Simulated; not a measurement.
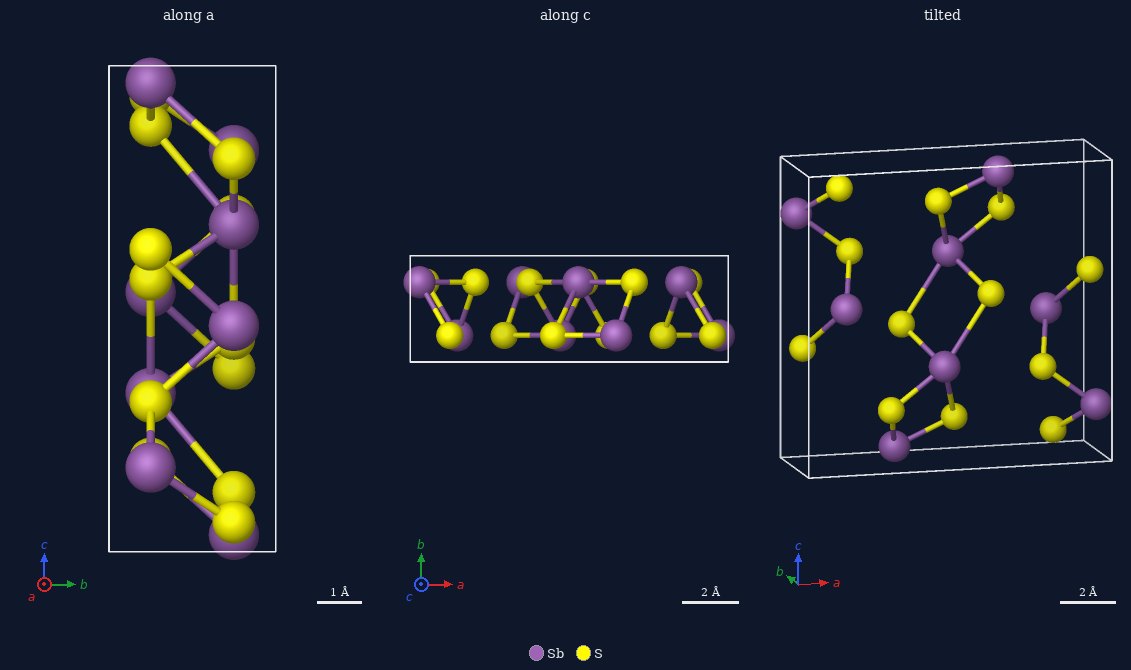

View along the a axis, along the c axis and slightly off an axis, drawn as a ball-and-stick model. Atoms at the boundary of the conventional unit cell (the box) are drawn once for each face, edge or corner they touch.

The cell is given by a = 11.474 Å, b = 3.842 Å, c = 11.206 Å, α = 90.00°, β = 90.00°, γ = 90.00°.

Sticks mark S–Sb up to 3.17 Å (cut-off distances).

### Determine the stoichiometry.

Sb2S3. The cell holds 8 Sb, 12 S, counting shared atoms by their share.

### What space-group symmetry does the structure have?

Pnma (No. 62), with Sb on 4c, Sb on 4c, S on 4c, S on 4c and S on 4c.

It goes back to a structure listed in the Materials Project. It was relaxed with DFT, r2SCAN+rVV10, plane waves, PAW.

Cost: the r2SCAN+rVV10 relaxation behind this (20 atoms in its input) took 26 s (wall time) on one NVIDIA H100 GPU, with 2 threads of AMD EPYC 7R13 (Zen 3). The host was shared, so the time is rough. The program was a development build.
